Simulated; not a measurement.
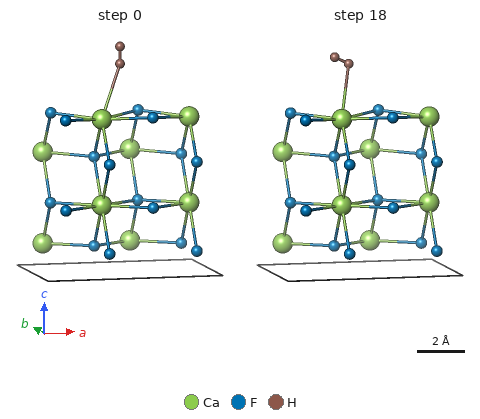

The structure of a slab of composition Ca₄HF₈ (cut from the Fm-3m phase) before (left) and after (right) a constrained relaxation, at one scale.

Style: ball-and-stick. Shown: the cell of the calculation, outlined in the plane, without the vacuum (origin shifted), slightly off an axis.

Case: 1 H2 a cell, upright, over a bridge F-Ca site. The slab is the (1 1 0) face of CaF2 with H2 on it. 12 atoms are held fixed.

Method: DFT PBE+D3(BJ), scalar-relativistic, plane waves, PAW.

Input
```yaml
crystal:
  lattice:
    - [7.7347822766, 0.0, 0.0]
    - [0.0, 5.4693169988, 0.0]
    - [0.0, 0.0, 24.5510867075]
  atoms:
    - { symbol: Ca, position: [0.25, 0.5, 0.3258511566] }
    - { symbol: Ca, position: [0.75, 0.5, 0.3258511566] }
    - { symbol: F, position: [0.5, 0.75, 0.3258511566] }
    - { symbol: F, position: [0.0, 0.75, 0.3258511566] }
    - { symbol: F, position: [0.5, 0.25, 0.3258511566] }
    - { symbol: F, position: [0.0, 0.25, 0.3258511566] }
    - { symbol: Ca, position: [0.5, 0.0, 0.4046132738] }
    - { symbol: Ca, position: [0.0, 0.0, 0.4046132738] }
    - { symbol: F, position: [0.75, 0.25, 0.4046132738] }
    - { symbol: F, position: [0.25, 0.25, 0.4046132738] }
    - { symbol: F, position: [0.75, 0.75, 0.4046132738] }
    - { symbol: F, position: [0.25, 0.75, 0.4046132738] }
    - { symbol: Ca, position: [0.75, 0.5, 0.4872978635] }
    - { symbol: Ca, position: [0.25, 0.5, 0.4872978635] }
    - { symbol: F, position: [0.0, 0.7487728125, 0.4834463443] }
    - { symbol: F, position: [0.5, 0.7487728125, 0.4834463443] }
    - { symbol: F, position: [0.0, 0.2512271875, 0.4834463443] }
    - { symbol: F, position: [0.5, 0.2512271875, 0.4834463443] }
    - { symbol: Ca, position: [0.0, 0.0, 0.5564854831] }
    - { symbol: Ca, position: [0.5, 0.0, 0.5564854831] }
    - { symbol: F, position: [0.25, 0.2382663686, 0.5637080899] }
    - { symbol: F, position: [0.75, 0.2382663686, 0.5637080899] }
    - { symbol: F, position: [0.25, 0.7617336314, 0.5637080899] }
    - { symbol: F, position: [0.75, 0.7617336314, 0.5637080899] }
    - { symbol: H, position: [0.625, 0.1191331843, 0.6500586464] }
    - { symbol: H, position: [0.625, 0.1191331843, 0.6806071924] }
basis:
  ecutwfc: 420
kpoints:
  mp_grid: { grid: [2, 3, 1] }
hamiltonian:
  xc: pbe
  dispersion: d3bj
scf:
  occupations: { method: gaussian, width: 0.05 }
output:
  forces: true
  eigenvalues: true
  write_density: true
  write_potential: true
  elf: true
  volumetric_format: npy
relax:
  adjacent_minimum: "off"
  f_tol: 0.04
  max_steps: 100
  constraints: [{ sites: [0, 1, 2, 3, 4, 5, 6, 7, 8, 9, 10, 11] }]
efield:
  axis: 3
  dipole_correction: true
  ramp_width: 0.04
```

Launched with:
```bash
dft run input.yaml --threads 4 --pin off --max-ram 10240MiB --backend cpu --events-out ev --progress --plain --runs-dir out
```

### Summarise the run.

After 15 accepted moves (18 points after the start) the energy has fallen by 98.6 meV per cell of the calculation. The largest force component left free by the constraints goes from 0.19 to 0.011 eV/Å. The line search rejected the trial step at point 4 of the run, counted from 0. 2 steps only repeated the SCF at the same geometry. The forces were under the threshold at step 11 (counted from 0), but the run went on from there. The atom that moves furthest is H26 (1.25 Å at 66° to the normal (−c side)). By element the largest moves are H 1.25 Å, F 0.02 Å, Ca 0.01 Å. The lattice vectors keep their values. Near-neighbour distances that change, for instance: Ca20–H25 2.576 → 2.699 Å, Ca20–F22 2.339 → 2.359 Å, Ca19–F21 2.339 → 2.327 Å, Ca14–F21 2.360 → 2.353 Å. The run took 3.6 min on 4 threads of Intel(R) Xeon(R) Platinum 8488C (Sapphire Rapids), on a shared host, peak memory 2.2 GiB.

Limits of the set-up: the periodic images lie only 5.5 Å apart, so the values are limited by the cell's size.
